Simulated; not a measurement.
Ag: several calculations on one system

Part 1: Relaxation

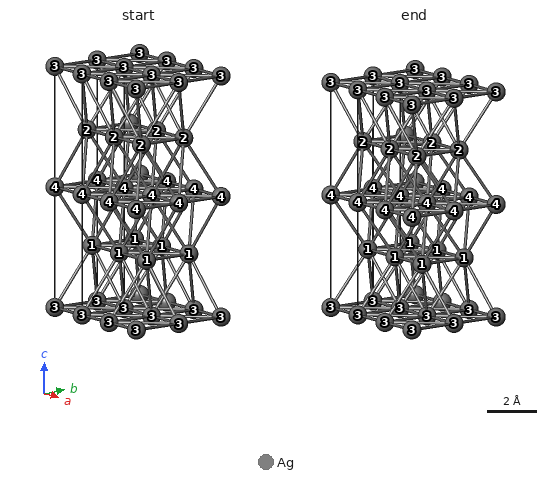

The structure of solid Ag (set up in P6_3/mmc) before (left) and after (right) a relaxation, at one scale.

Style: ball-and-stick. Shown: the cell of the calculation, repeated 3 × 2 × 1 with one cell outlined, slightly off an axis.

Level of theory: DFT PBEsol, scalar-relativistic, plane waves, PAW. Set-up: plane-wave cutoff 420 eV; k-point mesh 18 × 18 × 4; occupations gaussian; smearing width 0.1 eV; no spin polarisation; cell and atoms relaxed; force threshold 0.005 eV/Å; at most 80 steps.

Describe what moved and what it gained.

Answer. No atom moves by more than 0.005 Å relative to the cell. The drawn cell changes as follows: a = b 2.886 → 2.871 Å (−0.5 %), c 10.000 → 9.338 Å (−6.6 %); the volume changes by −7.6 %. Among the contacts that change: Ag1–Ag3 3.004 → 2.863 Å, Ag1–Ag1 2.886 → 2.871 Å. The space group stays P6_3/mmc (No. 194). After 4 accepted moves (5 points after the start) the energy has fallen by 46.4 meV per atom. All forces vanish by symmetry, so only the cell relaxes. Pressure: −6.92 GPa at the start and 0.01 GPa at the end. At 1 point the geometry stayed and the basis and grid were re-selected for the new cell (energy shift of 0.4 meV per atom at most each time). Cost: 15 s on 4 threads of Intel(R) Xeon(R) 6975P-C (Granite Rapids), on a shared host, peak memory 0.62 GiB.

Part 2: Relaxation

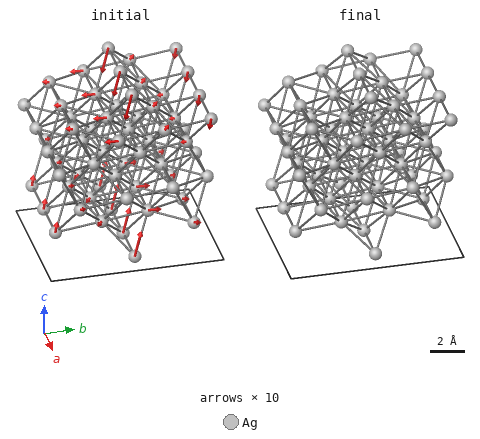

The structure of a slab of composition Ag (cut from the P6_3/mmc phase) before (left) and after (right) a relaxation, at one scale. The red arrows give the displacements, magnified 10 times.

A ball-and-stick model of the 3 × 1 repeat of the cell, outlined in the plane, without the vacuum (origin shifted), seen from a free direction.

Case: (1 0 2) slab, atoms relaxed. The slab is the (1 0 2) face of Ag.

These are results of DFT PBEsol, scalar-relativistic, plane waves, PAW, not measurements. (plane-wave cutoff 420 eV; k-point mesh 12 × 4 × 1; occupations gaussian; smearing width 0.1 eV; no spin polarisation; dipole correction; atoms relaxed in a fixed cell; force threshold 0.02 eV/Å; at most 60 steps)

What changed between the two?

Answer. The largest moves relative to the layer's centre, 0.17 Å, are those of Ag atoms. The lattice vectors keep their values. Near-neighbour distances that change, for instance: Ag–Ag 2.863 → 2.979 Å, Ag–Ag 2.871 → 2.761 Å, Ag–Ag 2.863 → 2.779 Å, Ag–Ag 2.863 → 2.813 Å. Among the angles between lasting bonds that change: Ag–Ag–Ag 90.0° → 96.6°, Ag–Ag–Ag 59.9° → 65.1°, Ag–Ag–Ag 60.0° → 62.7°. After 2 accepted moves (3 points after the start) the energy has fallen by 0.133 eV per cell of the calculation. Largest force component: 0.52 eV/Å at the start, 0.016 eV/Å at the end. 1 step only repeated the SCF at the same geometry.

Part 3: A change

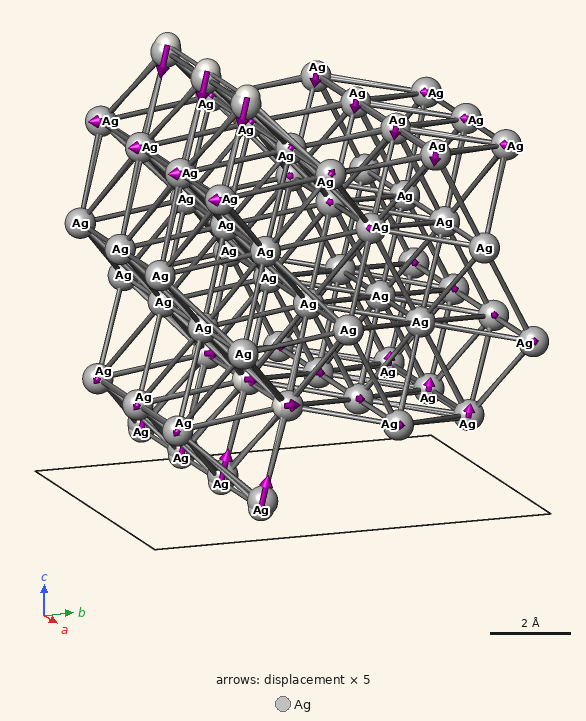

A (1 0 2) slab of Ag as cut from the relaxed bulk, drawn pale, and a changed version of it, drawn solid. The purple arrows show how the atoms are displaced, magnified 5 times. A ball-and-stick model of the 3 × 1 repeat of the cell, outlined in the plane, without the vacuum, seen slightly off an axis.

Computed with DFT PBEsol, scalar-relativistic, plane waves, PAW. Settings: plane-wave cutoff 420 eV; occupations gaussian; smearing width 0.1 eV; no spin polarisation. The k-mesh is chosen for each cell (12×4×16, 12×4×1).

What was done to the structure, and with what result?

The atoms of the slab are relaxed at the bulk's in-plane cell. The surface energy (mean of the two faces) falls from 1.24 to 1.20 J/m². The top spacing, between the Ag and Ag planes, goes from 1.46 to 1.37 Å (−6.5 %), the bottom one (Ag to Ag) from 1.46 to 1.37 Å (−6.5 %). The work function of the top face goes from 4.35 to 4.36 eV. The lattice vectors keep their values. The largest moves relative to the layer's centre, 0.17 Å, are those of Ag atoms. Among the bonded contacts that change: Ag–Ag 2.867 → 2.761 to 2.979 Å.
